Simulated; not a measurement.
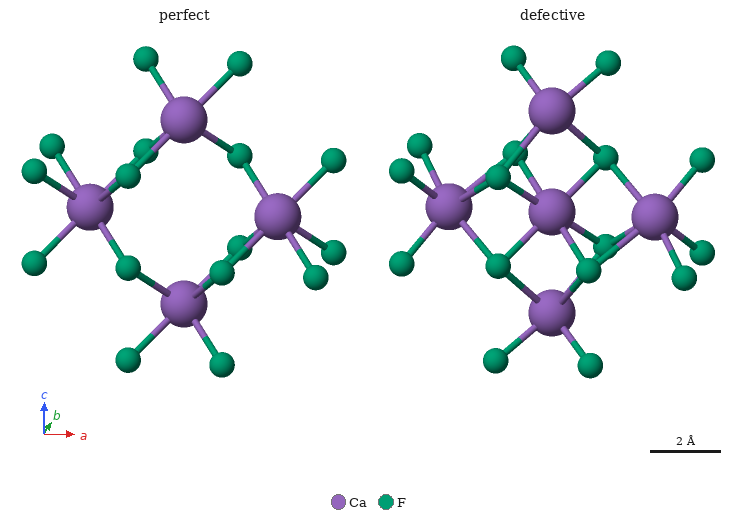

Left: perfect CaF₂. Right: the same region with one point defect, after relaxing the atoms in a supercell of 48 sites. The picture is a ball-and-stick view of the atoms within 4.6 Å of one point, in a slice 3.4 Å thick across the line of sight, seen from a free direction.

All numbers below come from an electronic-structure code, DFT PBE, scalar-relativistic, plane waves, PAW. Settings: plane-wave cutoff 420 eV; k-point mesh 2 × 2 × 2; occupations gaussian; smearing width 0.01 eV; mesh shifted by (0.5, 0.5, 0.5); no spin polarisation. The cell is small and the k-mesh coarse, so the numbers are rough. A uniform background neutralises the charged cell. The axes drawn are those of the host's conventional cell.

### What kind of defect was made?

An extra calcium atom is put between the host's atoms (an interstitial).

The charge state of the cell is +2.

### What does the relaxation do around it?

The Ca atom starts at a place that has, in the undisturbed host, about 8 F at 2.39 Å, 6 Ca at 2.76 Å around it and ends with 8 F at 2.30 Å. Of the host's atoms, a calcium atom moves furthest from its site, by 0.27 Å.

Wall times, where recorded: PBE single point (48 atoms), 4.8 s on 4 threads of Arm Neoverse V2; PBE relaxation (49 atoms), 61 s on 4 threads of Arm Neoverse V1. The times give a sense of scale, and aren't a controlled comparison. The machines were shared with other jobs. The program was a development build.
